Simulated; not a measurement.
## Run report: Mo, geometry relaxation

The run: geometry relaxation of Mo (slab, 20 atoms in the cell). Method and program: DFT, b3-lyp, dispersion d3bj, plane waves, PAW.

The structure derives from an entry of the Crystallography Open Database. The input holds or restrains some coordinates.

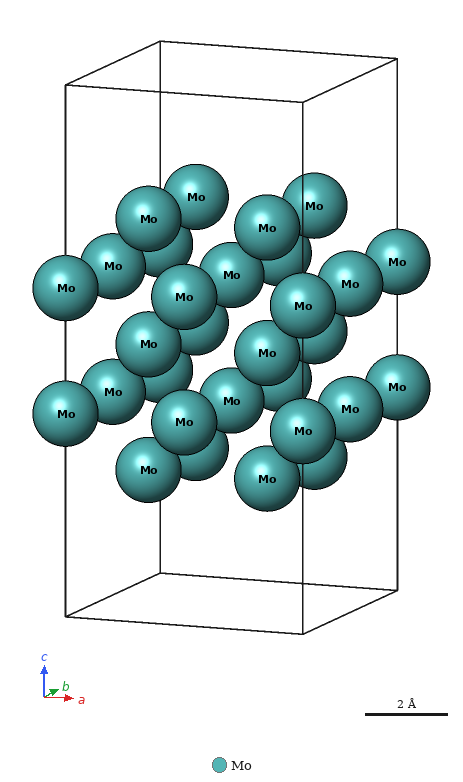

**Figure 1.** The input geometry (spheres-only view of the cell of the calculation, with the vacuum cut short, seen slightly off an axis).

### Outcome

```tsv
quantity	value
outcome	refused by the program
hardware	4 threads of Intel Xeon (Granite Rapids), 32 GiB of memory available, shared host
```

### What went wrong

The input was spoiled on purpose: an unknown functional (`hamiltonian.xc`). The program refused the input: “YAML parse error: error: line 32 column 7: hamiltonian.xc: unknown variant `b3-lyp`, expected one of `lda`, `lda-pw`, `pw92`, `pbe`, `pbesol`, `rpbe`, `revpbe`, `blyp`, `pbe0`, `revpbe0`, `b3lyp`, `b3lyp5`, `hse06`, `wpbeh`, `hiss`, `lc_wpbe`, `cam_b3lyp`, `hf`, `r2scan`, `r2scanh`, `r2scan0`, `r2scan50` …”

### The input
```yaml
crystal:
  lattice:
    - [6.2604336858, 0.0, 0.0]
    - [0.0, 6.2604336858, 0.0]
    - [0.0, 0.0, 23.2604336858]
  atoms:
    - { symbol: Mo, position: [0.25, 0.75, 0.3654274084] }
    - { symbol: Mo, position: [0.25, 0.25, 0.3654274084] }
    - { symbol: Mo, position: [0.75, 0.75, 0.3654274084] }
    - { symbol: Mo, position: [0.75, 0.25, 0.3654274084] }
    - { symbol: Mo, position: [0.5, 0.5, 0.4327137042] }
    - { symbol: Mo, position: [0.5, 0.0, 0.4327137042] }
    - { symbol: Mo, position: [0.0, 0.5, 0.4327137042] }
    - { symbol: Mo, position: [0.0, 0.0, 0.4327137042] }
    - { symbol: Mo, position: [0.75, 0.25, 0.5] }
    - { symbol: Mo, position: [0.75, 0.75, 0.5] }
    - { symbol: Mo, position: [0.25, 0.25, 0.5] }
    - { symbol: Mo, position: [0.25, 0.75, 0.5] }
    - { symbol: Mo, position: [0.0, 0.0, 0.5672862958] }
    - { symbol: Mo, position: [0.0, 0.5, 0.5672862958] }
    - { symbol: Mo, position: [0.5, 0.0, 0.5672862958] }
    - { symbol: Mo, position: [0.5, 0.5, 0.5672862958] }
    - { symbol: Mo, position: [0.25, 0.75, 0.6345725916] }
    - { symbol: Mo, position: [0.25, 0.25, 0.6345725916] }
    - { symbol: Mo, position: [0.75, 0.75, 0.6345725916] }
    - { symbol: Mo, position: [0.75, 0.25, 0.6345725916] }
basis:
  ecutwfc: 420
kpoints:
  mp_grid: { grid: [5, 5, 1] }
hamiltonian:
  xc: b3-lyp
  dispersion: d3bj
scf:
  occupations: { method: gaussian, width: 0.1 }
  max_iter: 75
output:
  forces: true
  eigenvalues: true
relax:
  adjacent_minimum: "off"
  f_tol: 0.03
  max_steps: 70
  constraints: [{ sites: [0, 1, 2, 3, 4, 5, 6, 7] }]
efield:
  axis: 3
  dipole_correction: true
  ramp_width: 0.04
```

Launch command:
```bash
dft run input.yaml --threads 4 --pin off --max-ram 10240MiB --backend cpu --events-out ev --progress --plain --runs-dir out
```

### The program's output
```
Error: YAML parse error: error: line 32 column 7: hamiltonian.xc: unknown variant `b3-lyp`, expected one of `lda`, `lda-pw`, `pw92`, `pbe`, `pbesol`, `rpbe`, `revpbe`, `blyp`, `pbe0`, `revpbe0`, `b3lyp`, `b3lyp5`, `hse06`, `wpbeh`, `hiss`, `lc_wpbe`, `cam_b3lyp`, `hf`, `r2scan`, `r2scanh`, `r2scan0`, `r2scan50`
  --> <input>:32:7
   |
30 |   mp_grid: { grid: [5, 5, 1] }
31 | hamiltonian:
32 |   xc: b3-lyp
   |       ^ hamiltonian.xc: unknown variant `b3-lyp`, expected one of `lda`, `lda-pw`, `pw92`, `pbe`, `pbesol`, `rpbe`, `revpbe`, `blyp`, `pbe0`, `revpbe0`, `b3lyp`, `b3lyp5`, `hse06`, `wpbeh`, `hiss`, `lc_wpbe`, `cam_b3lyp`, `hf`, `r2scan`, `r2scanh`, `r2scan0`, `r2scan50`
33 |   dispersion: d3bj
34 | scf:
   |
```
